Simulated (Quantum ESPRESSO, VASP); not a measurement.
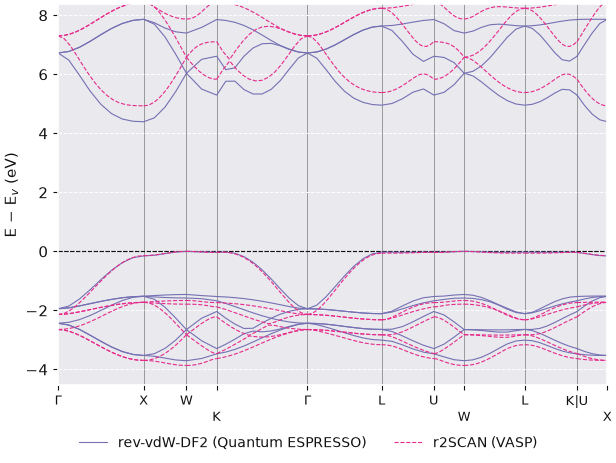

Band structures of fluorite-type PbF₂, space group Fm-3m, 3 atoms in the primitive cell (cubic a = 5.927 Å), by two methods on the same cell. Each is counted from its own valence-band top.

### What changes from one method to the other?

rev-vdW-DF2 (Quantum ESPRESSO) gives a gap of 4.39 eV along the path and r2SCAN (VASP) gives a gap of 4.93 eV along the path.

Settings. rev-vdW-DF2 (Quantum ESPRESSO): PseudoDojo 0.4.1 SR PBE standard, no spin polarisation, no spin-orbit coupling, 8×8×8 k mesh, 1143 eV cutoff, Fermi-Dirac smearing of 0.05 eV (Quantum ESPRESSO 7.5). r2SCAN (VASP): VASP PAW PBE potentials, release 64 (Pb_d, F), no spin polarisation, no spin-orbit coupling, 8×8×8 k mesh, 520 eV cutoff, Gaussian smearing of 0.02 eV (VASP 6.6.1).

The two runs differ in program as well. Spin-orbit coupling is left out, which matters for Pb. rev-vdW-DF2 (Quantum ESPRESSO): the potentials were made for another functional. r2SCAN (VASP): the PAW data sets were made with another functional.

Wall times: rev-vdW-DF2 band structure in Quantum ESPRESSO, 13 min on one thread of Arm Neoverse N1. Each time covers all that its run computed. The hosts were shared with other jobs, which can slow a run.
